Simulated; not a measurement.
## A series of single points on CoPtO2

System: CoPtO2 (4 atoms in the cell).
Method: Kohn-Sham DFT of a periodic cell, LDA, built-in PAW, spin-polarised.

The 6 runs differ only in the geometry, by an even scaling of the cell at fixed fractional positions. The structure derives from a Materials Project entry.

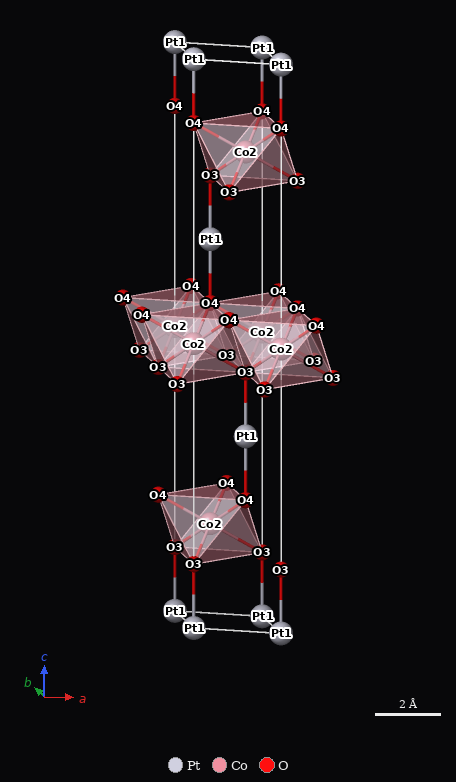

Figure 1. The structure of run 4 (polyhedral view of the cell 3 times as large as that of the calculation, set on its symmetry axes, seen at an oblique angle; polyhedra are completed across the faces of the cell; atoms are numbered from 1 in the order of the input).

**Input of run 4**
```yaml
crystal:
  lattice:
    - [1.4216229708, 0.8207744048, 5.9787239584]
    - [-1.4216229708, 0.8207744048, 5.9787239584]
    - [0.0, -1.6415488097, 5.9787239584]
  atoms:
    - { symbol: Pt, position: [0.0, 0.0, 0.0] }
    - { symbol: Co, position: [0.5, 0.5, 0.5], spin: 2.0 }
    - { symbol: O, position: [0.11224403, 0.11224403, 0.11224403] }
    - { symbol: O, position: [0.88775597, 0.88775597, 0.88775597] }
hamiltonian:
  xc: lda
  pseudopotentials: { kind: paw }
magnetization:
  spin_polarized: true
kpoints:
  mp_grid: { grid: [11, 11, 11] }
scf:
  occupations: { method: fermi_dirac, width: 0.05 }
output:
  forces: true
  stress: true
  eigenvalues: true
```

Command:
```bash
dft run input.yaml --threads 2 --pin off --max-ram 5632MiB --backend cpu --events-out ev --progress --plain --runs-dir out
```

Lattice vectors (Å) and fractional positions of run 4:
```
   1.421623    0.820774    5.978724
  -1.421623    0.820774    5.978724
   0.000000   -1.641549    5.978724
Pt  0.000000  0.000000  0.000000
Co  0.500000  0.500000  0.500000
O   0.112244  0.112244  0.112244
O   0.887756  0.887756  0.887756
```

Run 2 differs from it as follows:
```diff
-    - [1.4216229708, 0.8207744048, 5.9787239584]
-    - [-1.4216229708, 0.8207744048, 5.9787239584]
-    - [0.0, -1.6415488097, 5.9787239584]
+    - [1.3931828489, 0.8043544928, 5.8591172543]
+    - [-1.3931828489, 0.8043544928, 5.8591172543]
+    - [0.0, -1.6087089856, 5.8591172543]
```

**Results, with one run withheld**

| run | volume per atom (Å³) | free energy per atom, from the lowest run given (meV) | pressure (GPa) |
| --- | --- | --- | --- |
| 1 | 9.644 | 0.00 | 5.40 |
| 2 | 9.849 | ? | ? |
| 3 | 10.054 | 2.69 | −6.99 |
| 4 | 10.464 | 33.49 | −16.67 |
| 5 | 10.669 | 57.46 | −20.68 |
| 6 | 10.875 | 86.28 | −24.22 |

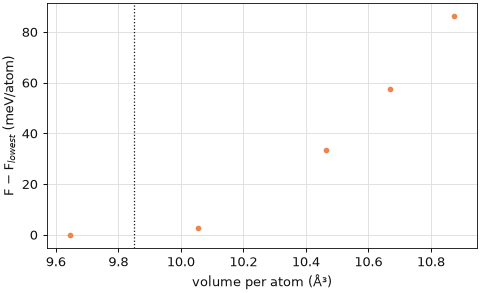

Figure 2. Free energy per atom of the runs given; the dotted line marks run 2.

What should run 2 give?

A cubic polynomial in V^(−2/3) (the Birch–Murnaghan form), fitted to the 5 runs given, misses them by at most 0.02 meV per atom. With x = V^(−2/3) − 0.21090 Å⁻², it reads F = 20.322 − 6263.3 x + 4.1655e+05 x² + 1.0879e+06 x³ (meV per atom). At run 2 it gives −2.64 meV per atom, and the run itself gives −2.61. The slope of the fit gives a pressure −dF/dV of −1.18 GPa there, and the run prints −1.17 GPa. The fit has its minimum at 9.811 Å³ per atom, where V d²F/dV² gives 304 GPa. Cell shape and fractional positions are held, so this is the stiffness under even scaling; the relaxed bulk modulus wasn't computed.

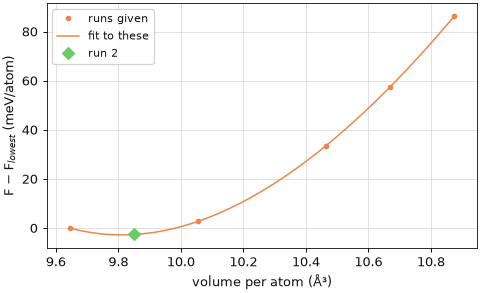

Figure 3. The fit and the withheld run.

**Output, shortened to warnings, some set-up lines, iterations and results (run 2)**
```
WARN: the starting moments were not kept: the SCF closed with an absolute magnetisation of 1.3e-6 μB, where they sum to 2 μB in size (1 site). That is at most 0.1 of that sum. Measured as dr2_m measures the in/out step, that magnetisation stands 5.0e-13 eV from none, at or under the dr2_threshold of 1.0e-7 eV: it is no larger than a step whose dr2_m would equal this threshold. The system may hold …
Basis set: ecut = 420 eV, 781 PW (Γ), FFT grids on a1−a3, a2−a3, a3
Symmetry: 12 space group operations
k-points: 146 of 1331
Initial density: superposition of atomic densities (chi_scale 0.1, normalization cell, long waves kept (reshape's long-wave potential 0.27 eV rms))
[...]
SCF iter   1: F=—  HF=-18415.641902 eV  |F-HF|=—  |Δ(HF+E_count)|=         —  Δρ=1.89e-1 (↑1.14e-1 ↓1.89e-1)  dr2=4.77e0  dr2_m=7.01e0  M=0.000 μB ∫|m|=0.165 μB  β_m=0.30  …
SCF iter   2: F=—  HF=-18417.241947 eV  |F-HF|=—  |Δ(HF+E_count)|=    1.60e0  Δρ=1.33e-1 (↑1.33e-1 ↓7.56e-2)  dr2=1.81e0  dr2_m=3.38e0  M=0.032 μB ∫|m|=0.157 μB  β_m=0.40  …
SCF iter   3: F=—  HF=-18416.330798 eV  |F-HF|=—  |Δ(HF+E_count)|=   9.11e-1  Δρ=1.02e-1 (↑3.47e-2 ↓1.02e-1)  dr2=9.50e0  dr2_m=5.90e-1  M=0.275 μB ∫|m|=0.348 μB  β_m=0.37  …
SCF iter   4: F=—  HF=-18417.333217 eV  |F-HF|=—  |Δ(HF+E_count)|=    1.00e0  Δρ=4.35e-2 (↑4.35e-2 ↓3.37e-2)  dr2=1.90e0  dr2_m=3.16e-1  M=0.009 μB ∫|m|=0.059 μB  β_m=0.29  …
SCF iter   5: F=—  HF=-18417.067258 eV  |F-HF|=—  |Δ(HF+E_count)|=   2.66e-1  Δρ=2.45e-2 (↑2.45e-2 ↓1.33e-2)  dr2=2.16e-1  dr2_m=1.08e-1  M=-0.000 μB ∫|m|=0.036 μB  β_m=0.42  …
[... 5 lines ...]
SCF iter  11: F=—  HF=-18417.037930 eV  |F-HF|=—  |Δ(HF+E_count)|=   1.17e-7  Δρ=3.27e-5 (↑3.27e-5 ↓8.68e-6)  dr2=6.88e-7  dr2_m=1.22e-7  M=-0.000 μB ∫|m|=0.000 μB  β_m=0.84  …
SCF iter  12: F=—  HF=-18417.037930 eV  |F-HF|=—  |Δ(HF+E_count)|=   2.58e-8  Δρ=3.71e-6 (↑3.71e-6 ↓3.63e-6)  dr2=2.03e-8  dr2_m=1.31e-10  M=-0.000 μB ∫|m|=0.000 μB  β_m=0.71 …
SCF iter  13: F=—  HF=-18417.037930 eV  |F-HF|=—  |Δ(HF+E_count)|=   3.68e-9  Δρ=1.99e-6 (↑1.99e-6 ↓1.77e-6)  dr2=8.31e-9  dr2_m=5.29e-11  M=0.000 μB ∫|m|=0.000 μB  β_m=0.62  …
SCF iter  14: F=-18417.037930 eV  HF=-18417.037930 eV  |F-HF|=5.82e-9  |Δ(HF+E_count)|=  3.17e-10  Δρ=2.35e-6 (↑2.14e-6 ↓2.35e-6)  dr2=6.32e-9  dr2_m=1.31e-11  M=-0.000 μB …
SCF 1 converged in 14 iterations: F = -18417.037930 eV  dr2 = 6.32e-9
WARN: the starting moments were not kept: the SCF closed with an absolute magnetisation of 1.3e-6 μB, where they sum to 2 μB in size (1 site). That is at most 0.1 of that sum. Measured as dr2_m measures the in/out step, that magnetisation stands 5.0e-13 eV from none, at or under the dr2_threshold …
SCF converged after 14 iterations
Magnetization: -0.0000 μB (23.5000 up, 23.5000 down)
Absolute magnetization: 0.0000 μB (∫|ρ↑−ρ↓|, with the PAW one-centre terms)
Spin contamination: 0.0000 ħ² per cell (⟨S²⟩ above its minimum at these occupations)
Per-site moments (μB) at R_I (Å): [(-5.546639634057159e-7, 0.8138430294206438), (-1.4871198399801624e-8, 0.7720518330290671), (5.44143247231048e-8, 0.7720518330290671), (5.441432466732157e-8, 0.7720518330290671)]
Free energy (F): -18417.037930 eV
Harris-Foulkes:  -18417.037930 eV  (|F-HF|=5.82e-9)
Internal energy: -18417.034427 eV  (E = F + TS)
E sigma→0 (E₀):  -18417.036179 eV
Entropy (-TS):   -0.003502 eV (-0.876 meV/atom)
Fermi energy:    17.266743 eV
--- Per-component energies (eV) ---
  E_band       = -449.201241
  E_kinetic    = 1440.614026
  E_local      = -5582.362793  (includes V_loc(G=0)·N_el)
  E_nonlocal   = 768.095067
  E_hartree    = 2235.425458
  E_xc         = -562.332117
  E_vxc        = -692.961195  (∫ρ·V_xc dr)
[...]
```

Warnings of the run: starting moments were lost or changed. Spin–orbit coupling is left out, which matters for Pt.
